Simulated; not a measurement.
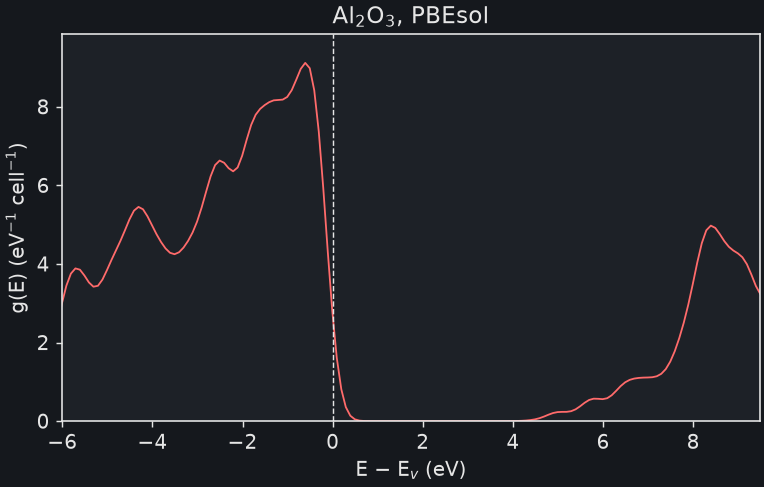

Density of states. Energies are counted from the top of the valence band. The DOS curve is built from the levels of the k mesh with Gaussians 0.55 eV wide, which also blur the band edges; ripples of that width can come from the mesh.

System: Al₂O₃, space group C2/c (No. 15), 10 atoms in the primitive cell.

```cif
data_structure
_symmetry_space_group_name_H-M 'P 1'
_symmetry_Int_Tables_number 1
_cell_length_a 5.2813
_cell_length_b 5.2813
_cell_length_c 5.1464
_cell_angle_alpha 110.916
_cell_angle_beta 110.916
_cell_angle_gamma 65.832
_cell_volume 118.53
loop_
_atom_site_label
_atom_site_type_symbol
_atom_site_fract_x
_atom_site_fract_y
_atom_site_fract_z
_atom_site_occupancy
Al1 Al 0.74202 0.92725 0.41896 1
Al2 Al 0.25798 0.07275 0.58104 1
Al3 Al 0.92725 0.74202 0.91896 1
Al4 Al 0.07275 0.25798 0.08104 1
O1 O 0.39269 0.18062 0.35495 1
O2 O 0.95736 0.04264 0.25000 1
O3 O 0.81938 0.60731 0.14505 1
O4 O 0.60731 0.81938 0.64505 1
O5 O 0.04264 0.95736 0.75000 1
O6 O 0.18062 0.39269 0.85495 1
```

Computed with an electronic-structure code: PBEsol, built-in PAW, no spin polarisation, no spin-orbit coupling, 6×6×6 k mesh, 420 eV cutoff.

Is there a gap at the Fermi level, and how wide?

Answer. There is a gap; over the k points computed it is 4.47 eV.

The PAW data sets were made with another functional. LDA, GGA and most meta-GGA functionals understate gaps. The usual form of Al2O3 is corundum.

Timing: the PBEsol band structure behind this (10 atoms in its input) took 16 s of wall time on 4 threads of Arm Neoverse V1, with a peak memory of 0.61 GiB. Command: `dft run input.yaml --threads 4 --pin off --max-ram 11264MiB --backend cpu --events-out ev --progress --plain --runs-dir out`. The host was shared, so the time is rough. The program was a development build.
